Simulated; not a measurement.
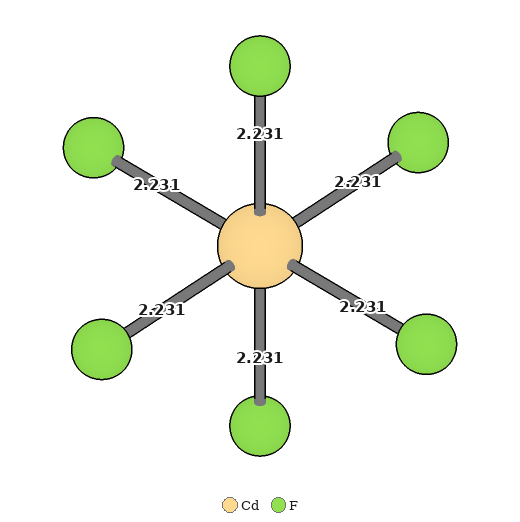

The surroundings of site Cd1 (at 0.500, 0.500, 0.500) in CsCdF3 (Pm-3m, No. 221), with bond lengths in Å.

Origin of the cell: the end point of a relaxation with the program, DFT PBEsol, scalar-relativistic, plane waves, PAW.

```xyz
5
Lattice="4.4625 0.0000 0.0000 0.0000 4.4625 0.0000 0.0000 0.0000 4.4625" Properties=species:S:1:pos:R:3 pbc="T T T"
Cs    0.0000    0.0000    0.0000
Cd    2.2312    2.2312    2.2312
F     0.0000    2.2312    2.2312
F     2.2312    0.0000    2.2312
F     2.2312    2.2312    0.0000
```

Bond valence s = exp((R0 − d)/b), R0 fitted to published crystal structures with b = 0.37 Å; R0 in Å: Cd2+–F 1.802.

### Calculate the bond-valence sum of Cd1 from the bonds drawn.

6 × 0.314 = 1.88 v.u., against a formal valence of 2: underbonded (bonds long for this ion) by 0.12.

Further R0 (Å): Cs+–F 2.283.

### And over the whole structure?

```csv
site,"x, y, z",formal valence,bond-valence sum,difference
Cs1,"0.000, 0.000, 0.000",+1,1.14,0.14
Cd1,"0.500, 0.500, 0.500",+2,1.89,-0.11
F1,"0.000, 0.500, 0.500",−1,1.01,0.01
```

These sums include all anions within 5 Å. The global instability index (root mean square of the differences over all atoms) is 0.08 v.u.: little strain.

A run of the PBEsol cell relaxation behind this (5 atoms in its input) needed 6 s (wall time) on 2 threads of AMD EPYC 7R43 (Zen 3), with a peak memory of 0.47 GiB. Launch command: `dft run input.yaml --threads 2 --pin off --max-ram 7168MiB --backend cpu --events-out ev --progress --plain --runs-dir out`. The host was shared, so the time is rough. The program was a development build.
